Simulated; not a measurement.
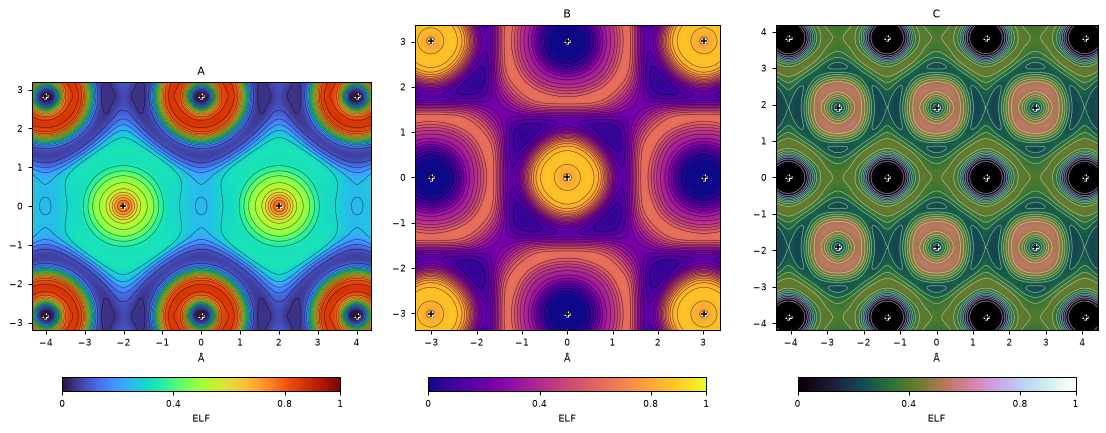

The electron localisation function of 3 systems, each on a plane through atoms (crosses mark nuclei in the plane).

Method: DFT PBE, scalar-relativistic, plane waves, PAW.

System 1: LuSb, the (010) plane of the conventional cell. Space group Fm-3m; a structure from a database of computed crystals, not necessarily the ambient phase; changed on purpose from its base cell (volume × 0.97); computed pressure about 2 GPa in this cell.

```
CELL_PARAMETERS angstrom
6.03143 0.00000 0.00000
0.00000 6.03143 0.00000
0.00000 0.00000 6.03143
ATOMIC_POSITIONS crystal
Lu 0.00000 0.00000 0.00000
Lu 0.50000 0.50000 0.00000
Lu 0.50000 0.00000 0.50000
Lu 0.00000 0.50000 0.50000
Sb 0.50000 0.00000 0.00000
Sb 0.00000 0.50000 0.00000
Sb 0.00000 0.00000 0.50000
Sb 0.50000 0.50000 0.50000
```

System 2: SrHg, the (101) plane of the conventional cell. Space group Pm-3m.

```
CELL_PARAMETERS angstrom
4.01591 0.00000 0.00000
0.00000 4.01591 0.00000
0.00000 0.00000 4.01591
ATOMIC_POSITIONS crystal
Sr 0.50000 0.50000 0.50000
Hg 0.00000 0.00000 0.00000
```

System 3: BePd, the (011̄) plane of the conventional cell. Space group Pm-3m; changed on purpose from its base cell (volume × 0.88); computed pressure about 30 GPa in this cell.

```
Be Pd
1.0
     2.71075    0.00000    0.00000
     0.00000    2.71075    0.00000
     0.00000    0.00000    2.71075
Be Pd
1 1
Direct
  0.00000 0.00000 0.00000
  0.50000 0.50000 0.50000
```

### Which map belongs to which system?

Panel A is system 2, SrHg: the plane holds Sr and Hg. Sr–Hg (3.48 Å): the ELF is about 0.15 at the midpoint (no localised pair shows between them). Panel B is system 1, LuSb: the plane holds Lu and Sb. Lu–Sb (3.02 Å): the ELF peaks at about 0.65 in the valence shell of Sb, 1.3 Å from its nucleus, and is about 0.45 at the midpoint. Panel C is system 3, BePd: the plane holds Be and Pd. Be–Pd (2.35 Å): the ELF is about 0.30 at the midpoint; no localised pair shows between them.

Wall-clock times with 2 atoms in the input: PBE single point (2 runs), 2.9 to 7.6 s each on one thread (processor not recorded); PBE cell relaxation, 18 s on one thread of Arm Neoverse V1. Launch command: `dft run input.yaml --threads 1 --pin off --max-ram 2560MiB --backend cpu --events-out ev --progress --plain --runs-dir out`. Each time covers all that its run computed. Some hosts were shared with other jobs. The program was a development build.
